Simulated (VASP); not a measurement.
System: SnSe.

```yaml
crystal:
  lattice:
    - [11.42000, 0.00000, 0.00000]
    - [0.00000, 4.19000, 0.00000]
    - [0.00000, 0.00000, 4.46000]
  atoms:
    - { symbol: Sn, position: [0.87700, 0.75000, 0.90900] }
    - { symbol: Sn, position: [0.62300, 0.25000, 0.40900] }
    - { symbol: Sn, position: [0.37700, 0.75000, 0.59100] }
    - { symbol: Sn, position: [0.12300, 0.25000, 0.09100] }
    - { symbol: Se, position: [0.64300, 0.75000, 0.98400] }
    - { symbol: Se, position: [0.85700, 0.25000, 0.48400] }
    - { symbol: Se, position: [0.14300, 0.75000, 0.51600] }
    - { symbol: Se, position: [0.35700, 0.25000, 0.01600] }
```

Space group Pnma; not relaxed (largest force 0.3 eV/Å); computed pressure about 2 GPa in this cell.

Computed with Kohn-Sham DFT of a periodic cell, PBE, VASP PAW PBE potentials, recommended in VASP 6.6.1.

> What will maps of the valence pseudo-density and electron localisation function show?

Sn–Se (2.69 Å): ρ is about 0.39 e/Å³ halfway; the ELF is about 0.55 at the midpoint and 0.35 at its lowest between the atoms.

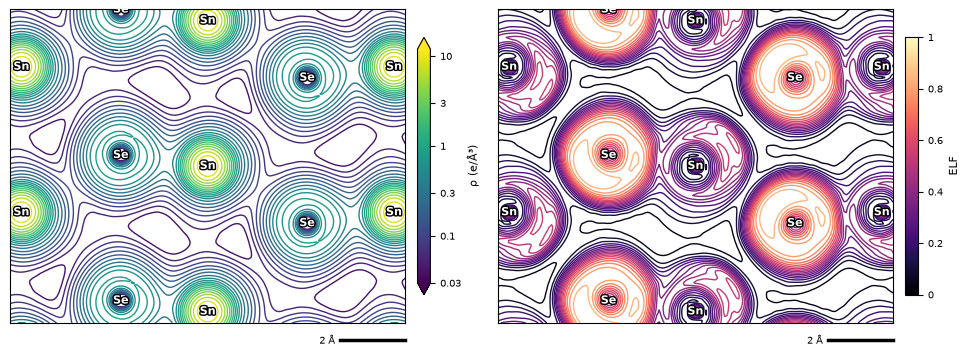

Computed valence pseudo-density and electron localisation function on the (010) plane of the conventional cell, in this order. 

Core electrons are frozen (PAW), and the valence fields are smoothed inside the atomic spheres.

Run time: the PBE single point behind this (8 atoms in its input) needed 7.9 min of wall time on one MPI rank of Intel Xeon Platinum 8259CL (Skylake/Cascade Lake). Launch command: `mpirun -np 1 vasp_std > vasp.out`. The host was shared with other jobs.
